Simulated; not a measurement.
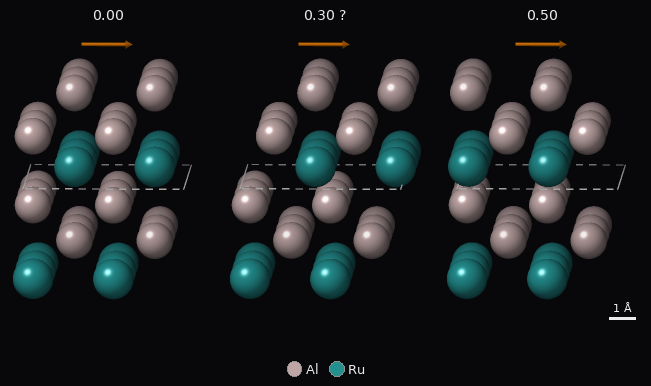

A scan of crystalline Al₂Ru (I4/mmm): the crystal above a cut along the (0 0 1) plane of the conventional cell (between a plane of Al below and one of Ru above, 1.34 Å apart) is slid rigidly by fractions of an in-plane lattice vector 3.12 Å long (a generalised stacking fault). One cut stands in each cell, which starts 16.9 Å high; nothing is relaxed, and the dashed outline marks the cut, the arrow on top the direction of slip. A spheres-only model of the layers on both sides of the cut, seen from the side, nearly along the cut plane.

Theory: DFT r2SCAN, scalar-relativistic, plane waves, PAW. Settings: plane-wave cutoff 500 eV; k-point mesh 15 × 15 × 3; occupations gaussian; smearing width 0.15 eV; no spin polarisation. Energies (free energies at the smearing named) are counted from the relaxed crystal.

```tsv
slip (fraction of the lattice vector)	γ (mJ/m²)
0.00	0
0.10	444
0.20	1703
0.30	?
0.40	5074
0.50	5737
```

> One row is withheld. What is its energy?

A straight line between the two neighbours gives 3388 mJ/m². A cubic through the four nearest rows (0.10, 0.20, 0.40, 0.50) gives, with Lagrange weights, (−0.1667)(444) + (0.6667)(1703) + (0.6667)(5074) + (−0.1667)(5737) = 3488 mJ/m². The calculation gives 3464 mJ/m², so the cubic is 24 mJ/m² too high and the straight line 76 mJ/m² too low, as the curve bends downwards here.

The whole profile:

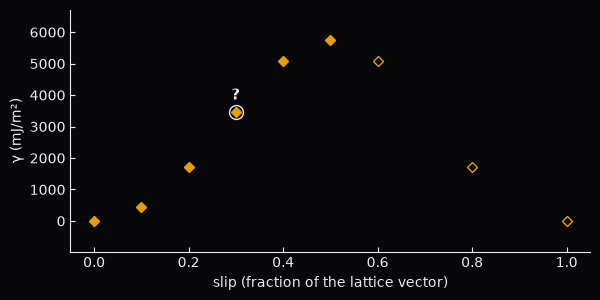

Timing: 6 of the runs behind this (r2SCAN single point; inputs of 12 atoms) took 32 s to 2.2 min of wall time each (median 96 s), on 2 threads of virtual AMD Turin (Zen 5). Launch command: `dft run input.yaml --threads 2 --pin off --max-ram 5120MiB --backend cpu --events-out ev --progress --plain --runs-dir out`. The hosts were shared, so the times are rough. The program was a development build.
